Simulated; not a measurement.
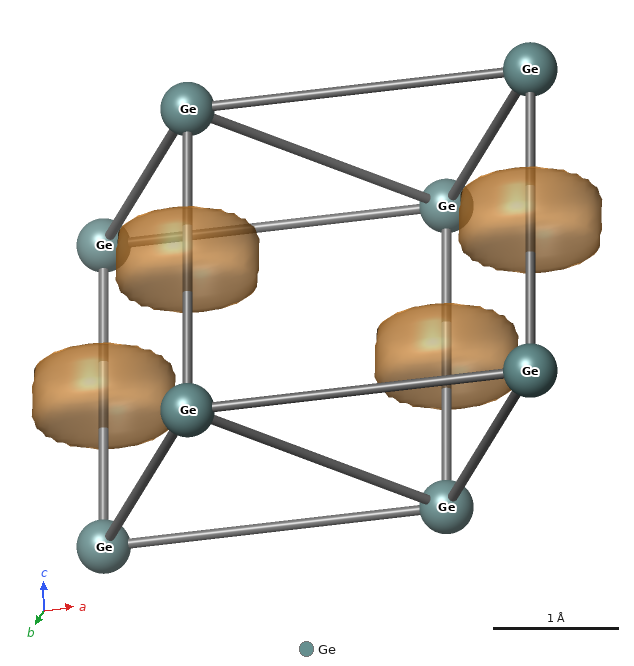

Figure 1: Ge. Isosurface of the electron localisation function at 0.55 (orange), seen at an oblique angle. Only the valence region is drawn (cores and ρ < 0.01 e/Å³ removed). Sticks mark near contacts.

Space group P6/mmm; a cell that goes back to a database of computed crystals (as listed there, or changed since), not necessarily the ambient phase.

Level of theory: DFT r2SCAN, scalar-relativistic, plane waves, PAW.

In a PAW calculation such maps are meaningful between the atoms, not at the nuclei.

Identify the bonds, lone pairs and shells in this picture.

Answer. At this value the surface marks out one region between bonded Ge–Ge atoms, counted in one cell of 1 atoms. Any copies at cell faces, edges or corners count once.

Values along some short contacts:
Ge–Ge (2.63 Å): the ELF peaks at about 0.70 between the atoms. Ge–Ge (2.87 Å): the ELF is about 0.45 at the midpoint.

Timing: the r2SCAN cell relaxation behind this needed 6.8 min on one thread of Intel Xeon at 2.5 GHz (Skylake/Cascade Lake), with a peak memory of 0.7 GiB. The host was shared, and the program was a development build.
